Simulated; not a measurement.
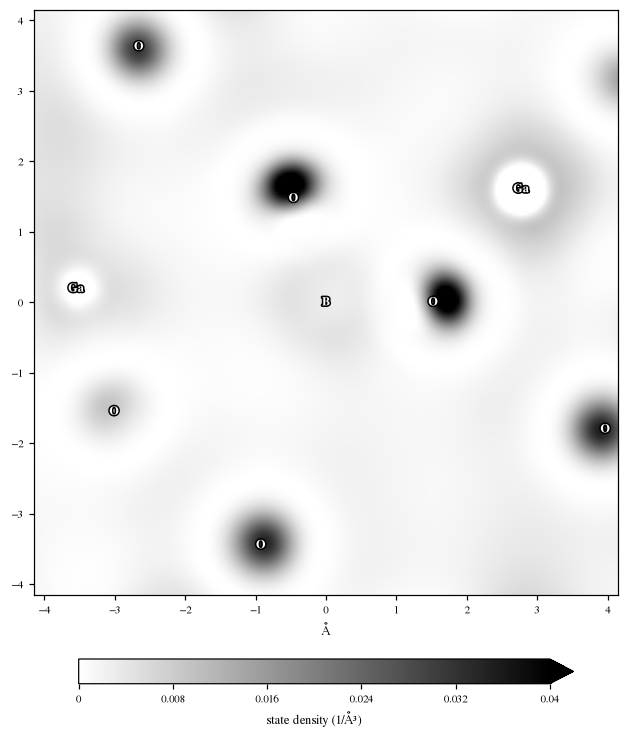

Figure. B on a gallium site in Ga2O3 (40-site supercell, relaxed). Density of the Kohn–Sham states between +1.11 and +1.72 eV from the Fermi level (set midway between the highest filled and lowest empty level), scaled to one electron: a map on a plane through the defect site (centre) and two of its neighbours; periodic copies of the defect may show near the edges.

Host space group C2/m; k mesh 2×2×1, Gaussian smearing of 0.05 eV; spin-polarised. Periodic copies of the defect are only 6.1 Å apart, so its states may overlap. The defect started at one place with small seeded moments; other sites and spin states weren't tried.

Computed with DFT PBE, scalar-relativistic, plane waves, PAW.

In a PAW calculation such maps are meaningful between the atoms, not at the nuclei.

### Describe this state.

The state is spread over much of the cell: about 10 % lies on the five atoms within 1.6 Å of the site, out of 40. Shares are sums over atomic cells sized by the Bader volumes. Projected on a minimal set of atomic orbitals, a measure other than the cells, its character is Ga 4s (60 %) and O 2s (35 %). The window holds 0.5 one-electron states a cell. The perfect supercell's gap on this k mesh is 2.4 eV (semilocal functionals narrow gaps, and a coarse mesh can miss the band edges).

Run times: 4 timed runs behind this (inputs of 40 atoms) took 7.6 s to 2.4 min of wall time each, on 4 threads of AMD EPYC 7R43 (Zen 3). Launch command: `dft run input.yaml --threads 4 --pin off --max-ram 10240MiB --backend cpu --events-out ev --progress --plain --runs-dir out`. The hosts were shared with other jobs. The program was a development build.
